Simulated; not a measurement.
CuO: single-point calculation

The run: single-point calculation of CuO (4 atoms in the cell). Method and program: DFT r2SCAN, scalar-relativistic, plane waves, PAW, spin-polarised.

The structure derives from a Materials Project entry. Figures and captions count atoms from 1; the log counts them from 0 in places.

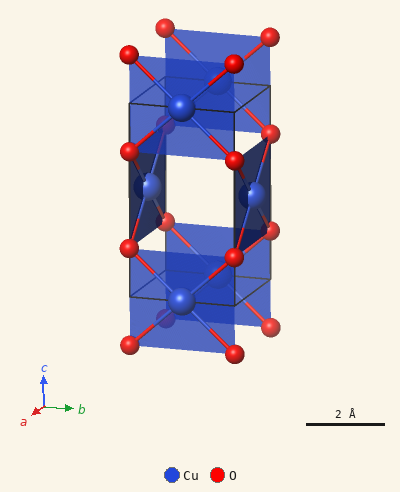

Figure 1. The input geometry (polyhedral view of the cell of the calculation, seen slightly off an axis; polyhedra are completed across the faces of the cell). An atom can appear more than once, as a periodic image.

## The input
```yaml
crystal:
  lattice:
    - [2.8795009639, 0.0, 0.0]
    - [0.039072758, 2.8792794796, 0.0]
    - [0.0174953863, 0.0172449008, 5.1763391994]
  atoms:
    - { symbol: Cu, position: [0.5, 0.0, 0.5], spin: -0.61 }
    - { symbol: Cu, position: [0.0, 0.5, 0.0], spin: 0.61 }
    - { symbol: O, position: [0.00157603, 0.99832822, 0.2501129] }
    - { symbol: O, position: [0.99842397, 0.00167178, 0.7498871] }
basis:
  ecutwfc: 500
kpoints:
  mp_grid: { grid: [14, 14, 8] }
hamiltonian:
  xc: r2scan
scf:
  occupations: { method: gaussian, width: 0.1 }
output:
  forces: true
  stress: true
  eigenvalues: true
  populations: true
  write_density: true
  write_potential: true
  elf: true
  volumetric_format: npy
magnetization:
  spin_polarized: true
```

Command:
```bash
dft run input.yaml --threads 1 --pin off --max-ram 2560MiB --backend cpu --events-out ev --progress --plain --runs-dir out
```

## What the program printed
```
Engine: dft, x86_64-unknown-linux-gnu
Pseudopotentials: kind: paw
Pseudopotential: Cu, paw, valence charge 19, recommended cutoff 500 eV (meta_gga), Cu.paw
Pseudopotential: O, paw, valence charge 6, recommended cutoff 500 eV (meta_gga), O.paw
Functional definition: r2SCAN
  parameter k0 = 0.174
  parameter k1 = 0.065
  parameter a1 = 4.9479
  exchange = r2scan_x(k0 = k0, k1 = k1, a1 = a1)
  correlation = r2scan_c
Crystal: 4 atoms, lattice volume = 42.916 Å³
Basis set: ecut = 500 eV, 1087 PW (Γ), exchange–correlation on 96×96×160 points (64 copies of the dense FFT grid, shifted against one another)
Bands: 31, of which v1, the nominal top of the filled ones, is band 25 counted from 1 (24 counted from 0)
Symmetry: 2 space group operations
Space group: P-1 (ITA 2), of the structure as read, at distance tolerance 3.5e-5 Å
Magnetic group: BNS 2.4 (UNI 4), of the structure as read, at distance tolerance 3.5e-5 Å
k-points: 788 of 1568
Non-local potential: Cu, projectors of the file, l = 0: 3, l = 1: 2, l = 2: 3, l = 3: 1
Non-local potential: O, projectors of the file, l = 0: 2, l = 1: 2, l = 2: 1
PAW form: soft (Blöchl's): semilocal exchange-correlation on the pseudo side does not see the compensation charge
PAW frozen core: Cu, regenerated for the run's functional (the file was generated under x = pbe(κ = 0.804, μ = 0.2195149727645171), c = pbe(β = 0.06672455060314922))
PAW frozen core: O, regenerated for the run's functional (the file was generated under x = pbe(κ = 0.804, μ = 0.2195149727645171), c = pbe(β = 0.06672455060314922))
PAW one-centre angular grid: Cu, 590 points (default); XC on 160 Gauss nodes
PAW one-centre angular grid: O, 302 points (default); XC on 160 Gauss nodes
Initial density: superposition of atomic densities (chi_scale 0.1, normalization cell, long waves kept (reshape's long-wave potential 0.00 eV rms))
Starting moments: Σ|m| = 1.22 μB on 2 of 4 sites
Starting magnetic order: compensated ferrimagnet; no operation exchanges its spin sublattices
Initial wavefunctions: pseudopotential atomic-orbital guess
Functional: x = r2scan, c = r2scan; τ floored in thin density (d = 2e-4 eV/Å³)
iter 1 solved again at ethr=8.36e-4 eV; its pass at ethr=3.10e-3 eV (dr2=4.18e-1 eV) is discarded
SCF iter   1: F=—  HF=-14396.628296 eV  |F-HF|=—  |Δ(HF+E_count)|=         —  Δρ=4.91e-2 (↑4.87e-2 ↓4.91e-2)  dr2=4.20e-1  dr2_τ=2.26e-2  dr2_m=6.50e-1  M=-0.000 μB ∫|m|=0.494 μB  β_m=0.30  ethr=8.36e-4  ⟨swp⟩=1.8  Hψ=229919  notcnv=0
preconditioner: auto → Kerker (q_TF=auto, 2.799 Å⁻¹)  [metal: Δε(μ)=0.000 eV  Ē_g=13.269 eV  σ=0.100 eV  W_gap=0.00  n_scr=16 (ndim 8)  ℏωp=33.1 eV  f_vac=0.003  D(μ)=1.96/eV (n_scr^D=16)]
spin=Collinear: Kerker preconditioning applied to the charge; magnetization (m = ρ↑ − ρ↓) channel mixes plain (no charge-response kernel on spin).
SCF iter   2: F=—  HF=-14396.925936 eV  |F-HF|=—  |Δ(HF+E_count)|=   2.98e-1  Δρ=3.26e-2 (↑3.26e-2 ↓3.24e-2)  dr2=2.17e-1  dr2_τ=7.33e-3  dr2_m=2.41e-1  M=0.001 μB ∫|m|=0.581 μB  β_m=0.30  ethr=8.36e-4  ⟨swp⟩=2.0  Hψ=72542  notcnv=0  defer=2  κ⁻¹=1.0e0(r=1)
spin-set hold released at iteration 2 (site moments show no strong build): the magnetisation degrees of freedom join the quasi-Newton model from the next iteration; the mixer history was kept
SCF iter   3: F=—  HF=-14397.092932 eV  |F-HF|=—  |Δ(HF+E_count)|=   1.67e-1  Δρ=2.34e-2 (↑2.32e-2 ↓2.34e-2)  dr2=1.56e-1  dr2_τ=3.93e-3  dr2_m=9.78e-2  M=0.001 μB ∫|m|=0.633 μB  β_m=0.30  ethr=4.34e-4  ⟨swp⟩=2.0  Hψ=66011  notcnv=0  defer=282  κ⁻¹=6.9e-2(r=2)
SCF iter   4: F=—  HF=-14397.327106 eV  |F-HF|=—  |Δ(HF+E_count)|=   2.34e-1  Δρ=1.33e-2 (↑1.12e-2 ↓1.33e-2)  dr2=7.41e-2  dr2_τ=7.91e-4  dr2_m=2.65e-2  M=0.005 μB ∫|m|=0.829 μB  β_m=0.30  ethr=3.12e-4  ⟨swp⟩=2.0  Hψ=75841  notcnv=0  defer=282  κ⁻¹=4.6e-3(r=3)
SCF iter   5: F=—  HF=-14397.339290 eV  |F-HF|=—  |Δ(HF+E_count)|=   1.22e-2  Δρ=1.24e-2 (↑1.24e-2 ↓1.07e-2)  dr2=5.42e-2  dr2_τ=7.12e-4  dr2_m=2.78e-2  M=0.000 μB ∫|m|=0.897 μB  β_m=0.30  ethr=1.48e-4  ⟨swp⟩=1.1  Hψ=57065  notcnv=0  defer=1455  κ⁻¹=2.2e-3(r=4)
SCF iter   6: F=—  HF=-14397.356079 eV  |F-HF|=—  |Δ(HF+E_count)|=   1.68e-2  Δρ=1.11e-2 (↑1.00e-2 ↓1.11e-2)  dr2=3.57e-2  dr2_τ=6.14e-4  dr2_m=2.59e-2  M=0.004 μB ∫|m|=0.999 μB  β_m=0.30  ethr=1.08e-4  ⟨swp⟩=1.3  Hψ=48082  notcnv=0  defer=1527  κ⁻¹=1.3e-3(r=5)
SCF iter   7: F=—  HF=-14397.433897 eV  |F-HF|=—  |Δ(HF+E_count)|=   7.78e-2  Δρ=5.29e-3 (↑5.29e-3 ↓5.27e-3)  dr2=6.90e-3  dr2_τ=2.92e-4  dr2_m=5.42e-3  M=0.003 μB ∫|m|=1.391 μB  β_m=0.54  ethr=7.13e-5  ⟨swp⟩=2.0  Hψ=84682  notcnv=0  defer=1954  κ⁻¹=4.9e-4(r=6)
SCF iter   8: F=—  HF=-14397.453212 eV  |F-HF|=—  |Δ(HF+E_count)|=   1.93e-2  Δρ=3.21e-3 (↑3.17e-3 ↓3.21e-3)  dr2=1.87e-3  dr2_τ=2.61e-5  dr2_m=2.87e-3  M=0.002 μB ∫|m|=1.482 μB  β_m=0.36  ethr=1.38e-5  ⟨swp⟩=2.0  Hψ=99695  notcnv=0  defer=2052  κ⁻¹=1.4e-4(r=7)
SCF iter   9: F=—  HF=-14397.457110 eV  |F-HF|=—  |Δ(HF+E_count)|=   3.90e-3  Δρ=8.84e-4 (↑8.84e-4 ↓8.76e-4)  dr2=5.97e-4  dr2_τ=6.44e-6  dr2_m=2.53e-5  M=0.001 μB ∫|m|=1.531 μB  β_m=0.30  ethr=3.75e-6  ⟨swp⟩=2.0  Hψ=87368  notcnv=0  defer=2052  κ⁻¹=1.0e-4(r=8)
SCF iter  10: F=—  HF=-14397.457159 eV  |F-HF|=—  |Δ(HF+E_count)|=   4.86e-5  Δρ=3.26e-4 (↑3.18e-4 ↓3.26e-4)  dr2=8.05e-5  dr2_τ=1.03e-6  dr2_m=1.45e-5  M=0.001 μB ∫|m|=1.546 μB  β_m=0.30  ethr=1.19e-6  ⟨swp⟩=2.0  Hψ=66757  notcnv=0  defer=2052  κ⁻¹=4.9e-5(r=8)
SCF iter  11: F=—  HF=-14397.457152 eV  |F-HF|=—  |Δ(HF+E_count)|=   6.76e-6  Δρ=8.01e-4 (↑7.76e-4 ↓8.01e-4)  dr2=3.28e-5  dr2_τ=1.47e-6  dr2_m=2.30e-4  M=0.000 μB ∫|m|=1.555 μB  β_m=1.20  ethr=1.61e-7  ⟨swp⟩=2.0  Hψ=73441  notcnv=0  defer=2052  κ⁻¹=3.1e-5(r=8)
SCF iter  12: F=—  HF=-14397.457305 eV  |F-HF|=—  |Δ(HF+E_count)|=   1.53e-4  Δρ=2.26e-4 (↑2.26e-4 ↓2.19e-4)  dr2=2.28e-5  dr2_τ=2.14e-7  dr2_m=1.50e-5  M=0.000 μB ∫|m|=1.543 μB  β_m=0.95  ethr=6.57e-8  ⟨swp⟩=2.0  Hψ=86171  notcnv=0  defer=2052  κ⁻¹=6.9e-5(r=8)
SCF iter  13: F=—  HF=-14397.457312 eV  |F-HF|=—  |Δ(HF+E_count)|=   6.84e-6  Δρ=1.69e-4 (↑1.65e-4 ↓1.69e-4)  dr2=4.67e-6  dr2_τ=8.49e-8  dr2_m=9.54e-6  M=0.000 μB ∫|m|=1.548 μB  β_m=0.30  ethr=4.56e-8  ⟨swp⟩=2.0  Hψ=85337  notcnv=0  defer=2052  κ⁻¹=3.1e-5(r=8)
SCF iter  14: F=—  HF=-14397.457317 eV  |F-HF|=—  |Δ(HF+E_count)|=   5.27e-6  Δρ=5.46e-5 (↑5.46e-5 ↓4.66e-5)  dr2=3.06e-7  dr2_τ=9.24e-9  dr2_m=8.50e-7  M=0.000 μB ∫|m|=1.546 μB  β_m=0.70  ethr=9.35e-9  ⟨swp⟩=2.0  Hψ=73504  notcnv=0  defer=2052  κ⁻¹=2.9e-6(r=8)
SCF iter  15: F=—  HF=-14397.457318 eV  |F-HF|=—  |Δ(HF+E_count)|=   8.24e-7  Δρ=6.24e-5 (↑6.24e-5 ↓5.46e-5)  dr2=4.63e-7  dr2_τ=9.52e-9  dr2_m=1.18e-6  M=0.000 μB ∫|m|=1.546 μB  β_m=1.20  ethr=6.12e-10  ⟨swp⟩=2.0  Hψ=84522  notcnv=0  defer=2052  κ⁻¹=6.0e-6(r=8)
SCF iter  16: F=—  HF=-14397.457320 eV  |F-HF|=—  |Δ(HF+E_count)|=   1.72e-6  Δρ=1.87e-5 (↑1.87e-5 ↓1.75e-5)  dr2=3.19e-7  dr2_τ=1.36e-9  dr2_m=1.02e-8  M=0.000 μB ∫|m|=1.545 μB  β_m=1.20  ethr=6.12e-10  ⟨swp⟩=2.0  Hψ=85697  notcnv=0  defer=2052  κ⁻¹=4.7e-6(r=8)
SCF iter  17: F=—  HF=-14397.457320 eV  |F-HF|=—  |Δ(HF+E_count)|=   1.00e-7  Δρ=1.20e-5 (↑1.20e-5 ↓1.19e-5)  dr2=1.50e-7  dr2_τ=5.54e-10  dr2_m=4.95e-9  M=0.000 μB ∫|m|=1.545 μB  β_m=1.20  ethr=6.12e-10  ⟨swp⟩=1.0  Hψ=46663  notcnv=0  defer=2052  κ⁻¹=4.8e-6(r=8)
SCF iter  18: F=-14397.457320 eV  HF=-14397.457320 eV  |F-HF|=1.49e-8  |Δ(HF+E_count)|=   3.50e-9  Δρ=3.93e-6 (↑3.93e-6 ↓3.24e-6)  dr2=1.00e-8  dr2_τ=1.29e-10  dr2_m=9.67e-10  M=0.000 μB ∫|m|=1.545 μB  ethr=2.00e-10  ⟨swp⟩=10.9  Hψ=294441  notcnv=0
SCF 1 converged in 18 iterations: F = -14397.457320 eV  dr2 = 1.00e-8
  greatest PAW one-centre occupation: 1.000 electrons in one spin orbital (limit 2), on the Cu atom at site 1 (counted from 0), in its partial waves of l = 0
```

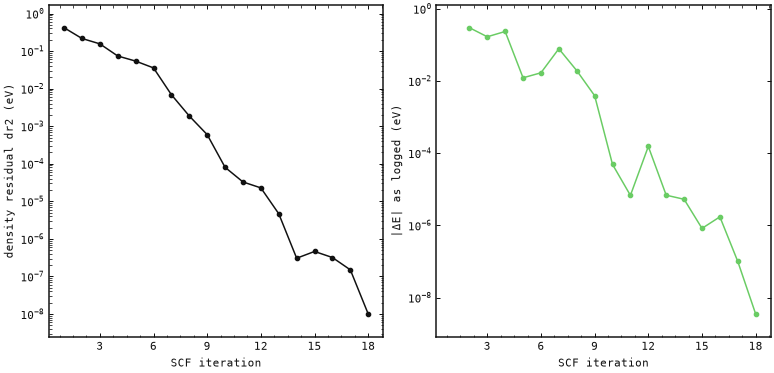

Figure 2. Convergence of the self-consistent field: density residual dr2 and size of the energy change against the SCF iteration. The residual falls almost steadily, with no more than small rises.

```
this state was not tested for a lower state beside it, because the mixer in use, unlike msr1, does not test its closes by its own steps (another_mixer; see scf.mixing.algorithm and scf.lower_state_search)
SCF converged after 18 iterations
Magnetization: 0.0004 μB (25.0002 up, 24.9998 down)
Absolute magnetization: 1.5344 μB (∫|ρ↑−ρ↓|, with the PAW one-centre terms)
Spin contamination: 0.8255 ħ² per cell (⟨S²⟩ above its minimum at these occupations)
Per-site moments (μB) at R_I (Å): [(-0.5569019610475106, 0.7983571883277322), (0.5570611391743258, 0.7986000271989621), (0.00023454213424457912, 0.7983571883277322), (0.0002345421342447211, 0.7983571883277323)]
Free energy (F): -14397.457320 eV
Harris-Foulkes:  -14397.457320 eV  (|F-HF|=1.49e-8)
Internal energy: -14397.454753 eV  (E = F + TS)
E sigma→0 (E₀):  -14397.456036 eV
Entropy (-TS):   -0.002567 eV (-0.642 meV/atom)
Fermi energy:    11.256046 eV
--- Per-component energies (eV) ---
  E_band       = -976.726312
  E_kinetic    = 943.474032
  E_local      = -10033.497937  (includes V_loc(G=0)·N_el)
  E_nonlocal   = 879.792314
  E_hartree    = 4347.462721
  E_xc         = -312.030989
  E_vxc        = -456.028569  (∫ρ·V_xc dr)
  E_paw        = -3666.292956  (= ΣΔE_a)
  E_vpaw       = -1035.812976  (= ΣTr[D̂ρ^β])
  E_aug_tail   = 0.002356  (compensation charges beyond the density's cutoff)
  E_vtau       = 30.424450  (kinetic-family band-sum trace: ∫τ·v_τ [+ j·A + Jᵃ·Aᵃ] dr)
  E_ewald      = -6555.698196
  E_core_change = -0.666098  (= ΣΔE_core)
  E_smearing   = -0.002567  (= −TS)
  E_closure    = -0.000000  (closes the sum)
  Σ components = -14397.457320   (vs F -14397.457320, Δ=0.00e0)
--- Forces (eV/Å), atoms counted from 1 ---
  atom   1  Cu     0.00000000     0.00000000     0.00000000
  atom   2  Cu     0.00000000     0.00000000     0.00000000
  atom   3  O     -0.00205600     0.00359252    -0.01335097
  atom   4  O      0.00205600    -0.00359252     0.01335097
  max |Σ_I F_I| component: 0.00e0 eV/Å
--- Stress (GPa, compression-positive) ---
       -0.062135      -0.028332       0.004499
       -0.028330      -0.125763       0.019576
        0.004495       0.019572      -0.350847
  P = ⅓ Tr σ = -0.1796 GPa (-1.796 kbar)
--- Band table (eV; the first three rows and the last of 1576) ---
  k-point 0 ↑: bands = ["-106.3402", "-105.2892", "-62.4528", "-62.4266", "-61.5231", "-61.2068", "-61.0997", "-61.0709", "-9.7481", "-8.4432", "2.6501", "4.8420", "5.9572", "6.9151", "7.3561", "7.6261", "7.6908", "7.9109", "8.1345", "8.3083", "8.3267", "8.4976", "8.5969", "8.6552", "11.2948", "12.7097", "12.9933", "17.9025", "19.0809", "25.4380", "26.6074"]
  k-point 1 ↑: bands = ["-106.3402", "-105.2892", "-62.4528", "-62.4266", "-61.5231", "-61.2068", "-61.0997", "-61.0709", "-9.7064", "-8.5034", "2.8047", "4.8460", "5.9773", "6.8919", "7.2408", "7.4872", "7.6256", "7.6703", "8.1350", "8.4422", "8.5238", "8.5765", "8.5955", "8.6256", "11.2158", "12.6471", "13.2163", "17.3871", "19.7206", "25.4846", "26.6741"]
  k-point 2 ↑: bands = ["-106.3402", "-105.2892", "-62.4528", "-62.4266", "-61.5231", "-61.2068", "-61.0997", "-61.0709", "-9.5848", "-8.6690", "3.2483", "4.8559", "6.0321", "6.5055", "7.0808", "7.2737", "7.3555", "7.5983", "8.1362", "8.3705", "8.5380", "8.5971", "8.9124", "8.9567", "10.9982", "12.4874", "13.7610", "16.6220", "20.8400", "25.6268", "25.8905"]
  k-point 787 ↓: bands = ["-106.3399", "-105.2865", "-62.4671", "-62.4255", "-61.5342", "-61.2175", "-61.1124", "-61.0668", "-8.3217", "-8.2986", "4.9429", "5.0012", "5.0783", "5.1713", "5.1982", "5.7492", "7.5798", "7.9986", "8.1592", "8.3332", "8.7947", "9.0342", "9.1791", "9.7871", "9.8051", "11.7437", "15.3856", "15.5344", "22.6559", "22.8124", "23.2750"]
--- Löwdin populations: 4 sites ---
  site symbol       q [e]    m [muB]
     0     Cu     17.9035    -0.4877
     1     Cu     17.9041     0.4878
     2      O      6.9768     0.0002
     3      O      6.9768     0.0002
  spilling = 0.004776 (of n_electrons = 50.000000)
```

## File populations.tsv
```
# site	symbol	l	j	q_up	q_dn
# orbitals = lowdin
# n_electrons = 50.000000
# spilling = 0.004776
0	Cu	0_3S	-	0.998575	0.998549
0	Cu	0_4S	-	0.301522	0.279089
0	Cu	1_3P	-	2.999276	2.999093
0	Cu	2_3D	-	4.408513	4.918846
1	Cu	0_3S	-	0.998551	0.998578
1	Cu	0_4S	-	0.279077	0.301595
1	Cu	1_3P	-	2.999094	2.999277
1	Cu	2_3D	-	4.919206	4.408722
2	O	0_2S	-	0.919055	0.919105
2	O	1_2P	-	2.569464	2.569205
3	O	0_2S	-	0.919055	0.919105
3	O	1_2P	-	2.569464	2.569205
```

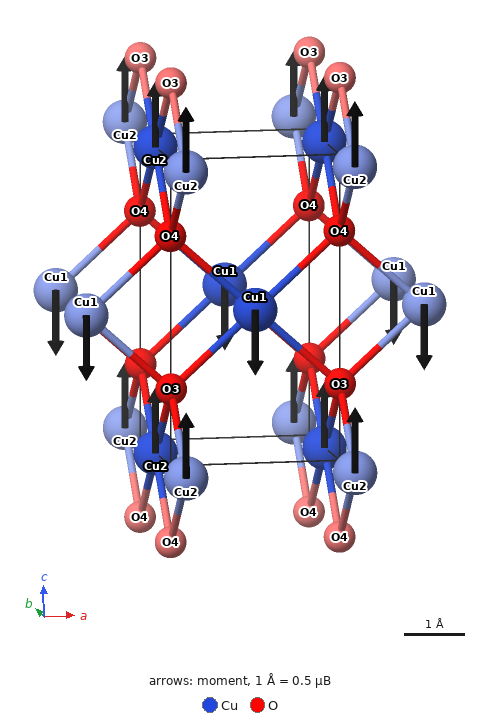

Figure 3. Magnetic moments of the sites as black arrows (ball-and-stick view of the cell of the calculation, seen slightly off an axis; neighbours outside the cell are drawn fainter; atoms are numbered from 1 in the order of the input); small moments hardly show. The run is collinear, so the axis drawn is arbitrary. Site moments: Cu2 (0.56 μB); Cu1 (−0.56 μB). They are counted near the atoms and needn't add up to the moment of the cell.

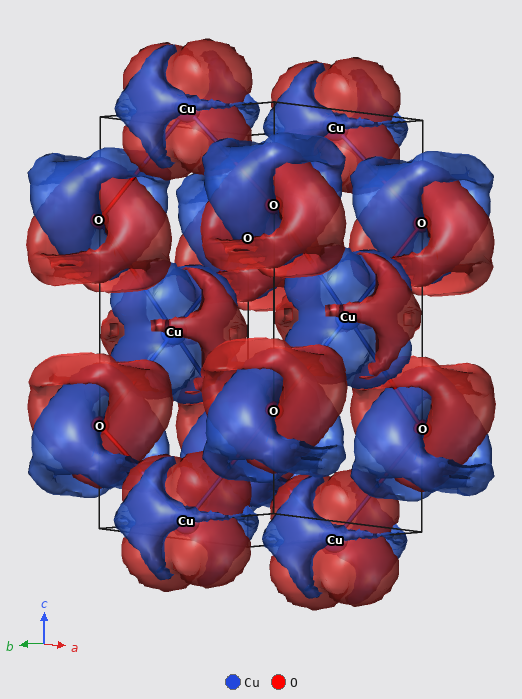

Figure 4. Isosurfaces of the spin density at +0.01 (red) and −0.01 e/Å³ (blue), seen at an oblique angle. Sticks mark near contacts. The outline is the cell set on symmetry axes of the magnetic structure. The cell of the calculation (4 atoms) carries 0.0 μB net. In a PAW calculation such maps are meaningful between the atoms, not at the nuclei.

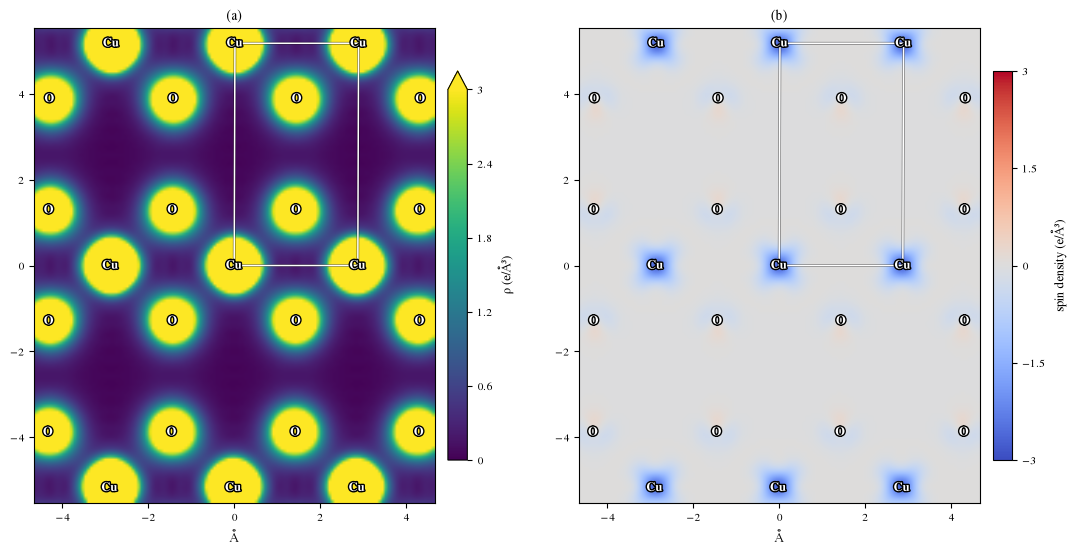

Figure 5. (a) valence pseudo-density; (b) spin density on the (010) plane of the conventional cell of the magnetic structure. The section cuts through Cu and O sites. Cu–O (1.94 Å): ρ at the midpoint is about 0.66 e/Å³. Away from the nuclei the density in this plane falls to 0.03 e/Å³ at its lowest. The cell of the calculation (4 atoms) carries 0.0 μB net.

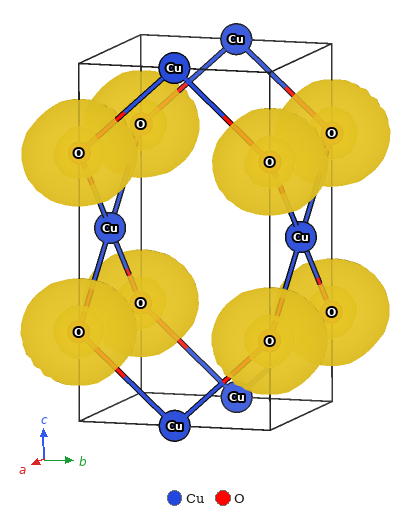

Figure 6. Isosurface of the ELF at 0.7 (yellow), seen slightly off an axis. Core shells and regions of very low density are left out. Sticks mark near contacts. The outline is the cell set on symmetry axes of the magnetic structure. Along the contacts the grid gives the following. Cu–O (1.94 Å): the ELF is about 0.20 at the midpoint (a polar contact without a shared pair, in a metal).

## Summary

- outcome: converged
- space group (tolerance 0.01 Å): C2/c (15)
- electrons treated: 50
- free energy: −14397.4573 eV
- Fermi energy: 11.256 eV
- gap on the k-point mesh: none (metallic)
- net moment of the cell: 0.00 μB
- integrated absolute moment: 1.53 μB
- pressure: −0.18 GPa
- largest force (length of the vector): 0.014 eV/Å
- hardware: 1 thread of Intel Xeon @ 2.50GHz (Skylake/Cascade Lake), 189 GiB of memory available, shared host
- wall time: 13 min
- peak memory: 1.9 GiB

## Notes

The electronic state found may not be the lowest one. The program warns: no lower state was ruled out.
